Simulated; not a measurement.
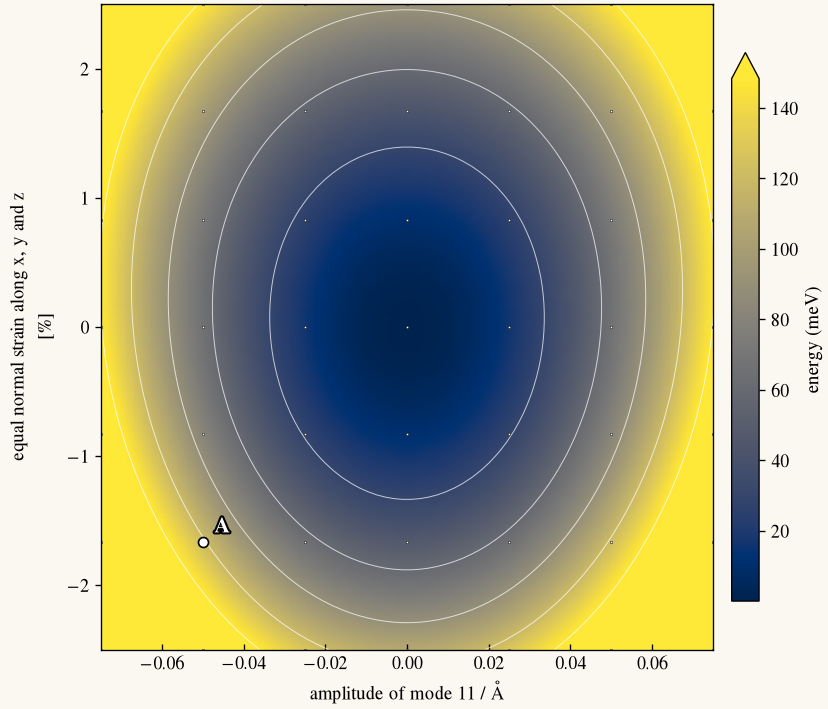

MgO (P6_3mc, No. 186; 4 atoms in the cell). The energy is mapped over a normal mode and a strain (zone-centre modes of the 4-atom cell of this scan) (x along [1 0 0], y along [1 2 0], z along [0 0 1] of the conventional cell). The first coordinate is: amplitude of mode 11 (520 cm⁻¹), largest displacement in the unstrained cell; the second: equal normal strain along x, y and z. Nothing is relaxed (the pattern is fixed in fractional coordinates). The grid has 7 × 7 points; 28 points were computed and 21 follow by symmetry. Points are written as (first, second). Energies: meV per cell, counted from the lowest grid point. Level of theory: DFT PBEsol, scalar-relativistic, plane waves, PAW. Settings: cutoff 520 eV, k-mesh 9×9×6 in the order of the run's cell vectors, gaussian smearing 0.05 eV, no spin polarisation.

The picture shows a smooth colour map with a few white contour lines, dots at the grid points, one colour for all values above the top of the scale, the point A. Between grid points the surface is interpolated.

**Is A at rest? If not, where is it pushed?**

A, at (−0.050 Å, −1.67 %), is not a stationary point. The computed force is 3000 meV for each Å towards larger values of the first coordinate and 64 meV for each 1 % towards larger values of the second coordinate.

PAW datasets: the set soft_1.

The run behind this (4 atoms in its input) took 6.4 min (wall time) on one thread of Intel Xeon Platinum 8259CL (Skylake/Cascade Lake). Command: `dft run input.yaml --threads 1 --pin off --max-ram 2048MiB --backend cpu --events-out ev --progress --plain --runs-dir out`. The host was shared, so the time is rough. The program was a development build.
